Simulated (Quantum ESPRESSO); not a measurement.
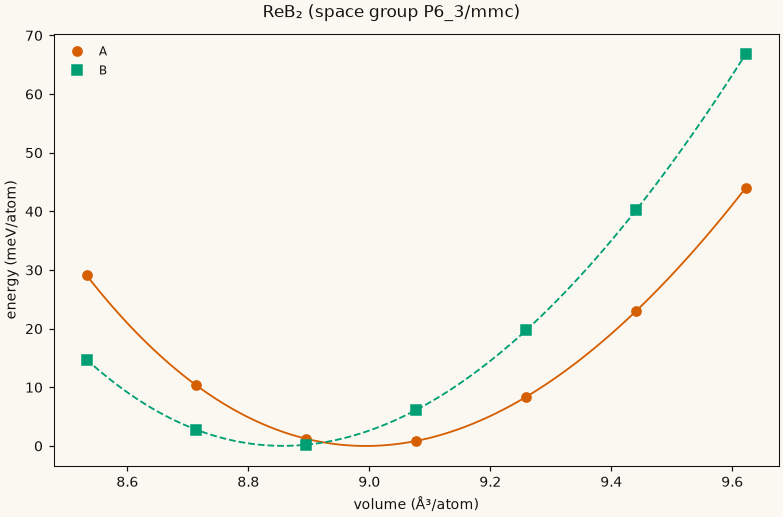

The figure shows the energy against volume, with one curve for each functional, for ReB₂ (space group P6_3/mmc). The labels are replaced by letters. In alphabetical order the cases are: LDA; PBEsol.

Computed with Quantum ESPRESSO 7.5: plane-wave DFT, no spin polarisation; energies at scaled volumes of the given cell, shape and fractions fixed, counted from the fit's minimum, third-order Birch-Murnaghan fit. All runs: no spin polarisation.

k mesh 11×11×4; occupations Fermi–Dirac; smearing width 0.05 eV; wave cutoff 612.3 eV; density cutoff 4898 eV.

> Which letter stands for which functional?

A: PBEsol; B: LDA.

Limits of the calculation: the atomic fractions, and in a volume scan the shape, are frozen while scaling, which makes layered, chain and framework solids too stiff.

Time and hardware: 16 timed runs behind this (inputs of 6 atoms) took 29 s to 3.9 min of wall time each (median 33 s), on 2 MPI ranks of Arm Neoverse V2. The hosts were shared with other jobs.
